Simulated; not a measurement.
The coordinates of a crystal:

```
Ga As
1.0
     3.92281    0.00000    0.00000
     0.00000    4.07273    0.00000
     0.00000    0.00000    5.65370
Ga As
2 2
Cartesian
  0.0000 0.0000 0.0000
  1.9614 2.0364 2.8268
  1.9614 0.0000 1.4134
  0.0000 2.0364 4.2403
```

### What crystal do these data define?

The solid is GaAs. Space group Imm2 (No. 44), lattice body-centred orthorhombic. The cell holds 4 atoms (2 Ga, 2 As), Z = 2. The coordination shell of Ga holds four As in a tetrahedral arrangement at 2.42 to 2.48 Å. Each As atom has four Ga in a tetrahedral arrangement at 2.42 to 2.48 Å around it. The bonds build a three-dimensional framework.

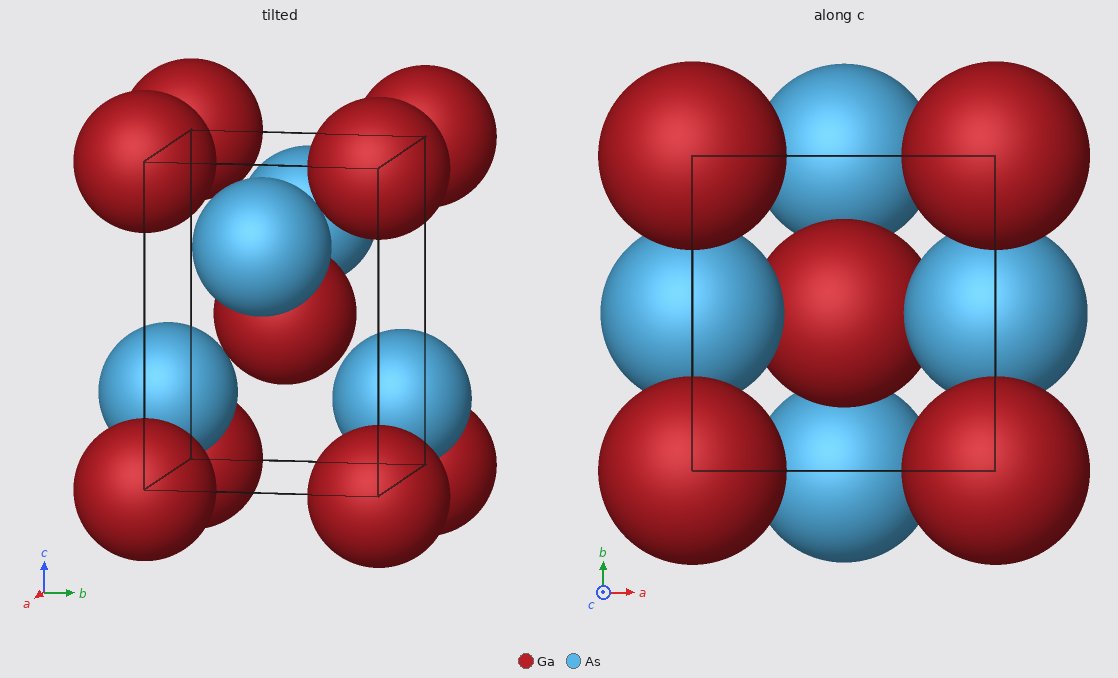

Crystal structure, space-filling style, seen slightly off an axis and along the c axis. Lines trace the edges of the conventional unit cell.

Source of the structure: a structure as deposited in the Crystallography Open Database. The cell was then strained or its atoms displaced on purpose. It was run through an electronic-structure code as a DFT input.

Time and hardware: the LDA single point behind this (2 atoms in its input) took 9.3 s (wall time) on one thread (processor not recorded). Launch command: `dft run input.yaml --threads 1 --pin off --max-ram 1228MiB --backend cpu --events-out ev --progress --plain --runs-dir out`. The program was a development build.
